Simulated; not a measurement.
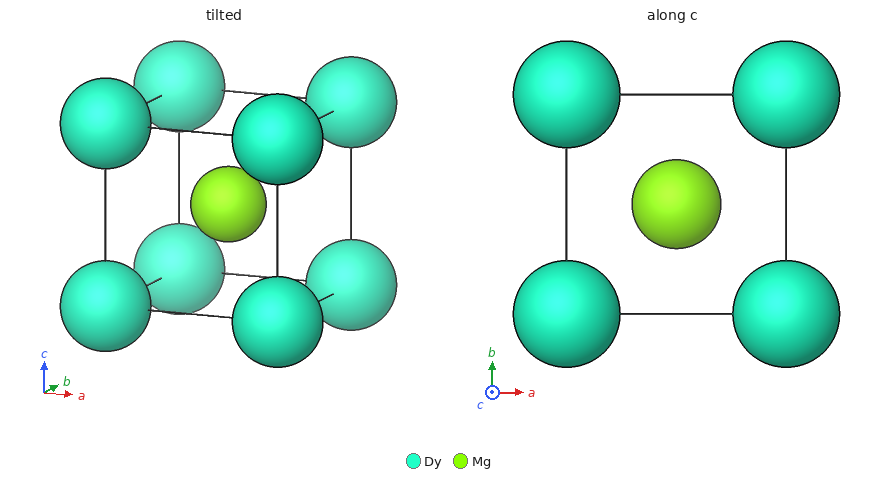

A spheres-only rendering, viewed slightly off an axis and along the c axis. One conventional unit cell is framed, with atoms on its boundary repeated.

Cell dimensions are a = 3.761 Å, b = 3.761 Å, c = 3.761 Å, α = 90.00°, β = 90.00°, γ = 90.00°.

Question: What composition does the cell have?

Answer: DyMg. The cell holds 1 Dy, 1 Mg, counting shared atoms by their share.

Question: Which space group does it belong to?

Answer: Pm-3m (No. 221), with Dy on 1a and Mg on 1b.

Question: Identify the structure type.

Answer: Caesium chloride (CsCl, B2) type.

Source of the structure: a structure as deposited in the Crystallography Open Database. The cell was then strained or its atoms displaced on purpose. A calculation with the program used it as input.

Timing: the run behind this (2 atoms in its input) took 24 s of wall time on one thread (processor not recorded). The program was a development build.
